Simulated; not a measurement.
Structure data:

```
CELL_PARAMETERS angstrom
3.87534 0.00000 0.00000
-1.93767 3.35614 0.00000
0.00000 0.00000 6.62588
ATOMIC_POSITIONS crystal
Hf 0.00000 0.00000 0.00000
Te 0.66667 0.33333 0.73076
Te 0.33333 0.66667 0.26924
```

Question: Describe what this structure looks like.

Answer: The structure is one of HfTe2. The lattice is primitive hexagonal and the space group P-3m1 (No. 164). It belongs to the family called cadmium iodide (CdI₂, 1T) type. It has 3 atoms to the cell (1 Hf, 2 Te). Hf is coordinated by six Te in a distorted octahedral arrangement at 2.86 Å. Each Te atom is coordinated by three Hf in a trigonal pyramidal arrangement at 2.86 Å. The bonds build HfTe2 layers parallel to (001).

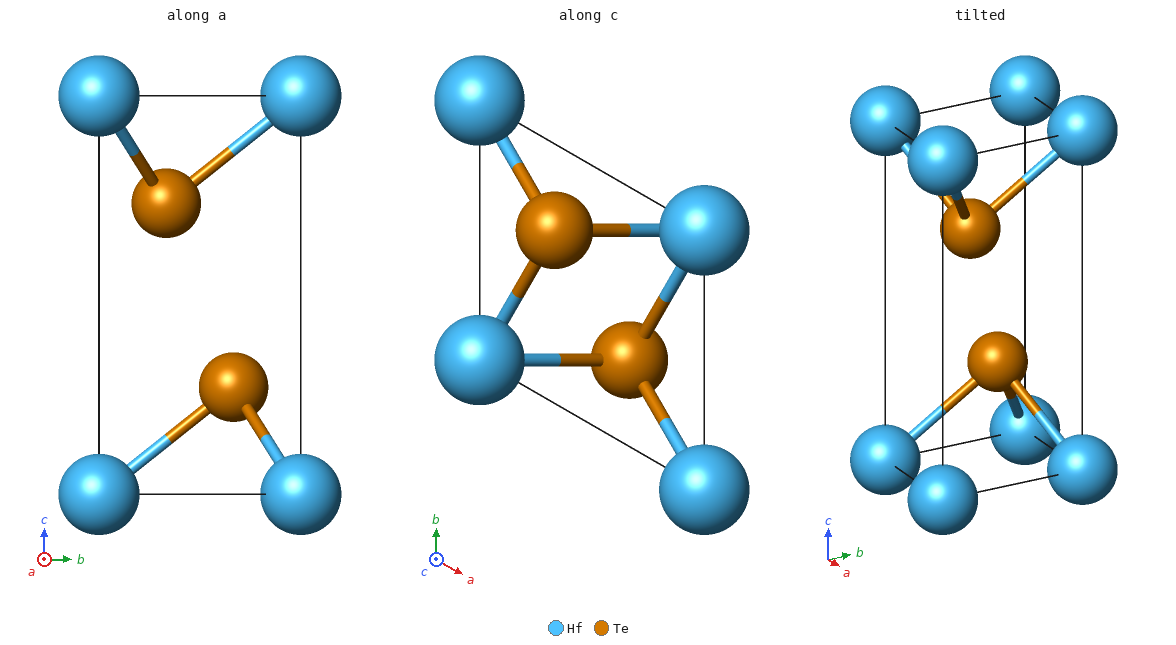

Structure drawing (ball-and-stick), viewed along the a axis, along the c axis and slightly off an axis. The conventional unit cell is outlined; an atom on or near a face, edge or corner is repeated at each equivalent position.

The structure was taken from a structure listed in the Materials Project, with elements exchanged, so it need not be a known form of the compound. The picture shows the end point of a geometry optimisation with DFT PBEsol, scalar-relativistic, plane waves, PAW.

The PBEsol cell relaxation behind this (3 atoms in its input) took 86 s (wall time) on one thread of Intel Xeon Platinum 8175M (Skylake/Cascade Lake), with a peak memory of 0.6 GiB. Command: `dft run input.yaml --threads 1 --pin off --max-ram 2560MiB --backend cpu --events-out ev --progress --plain --runs-dir out`. The host was shared, and the program was a development build.
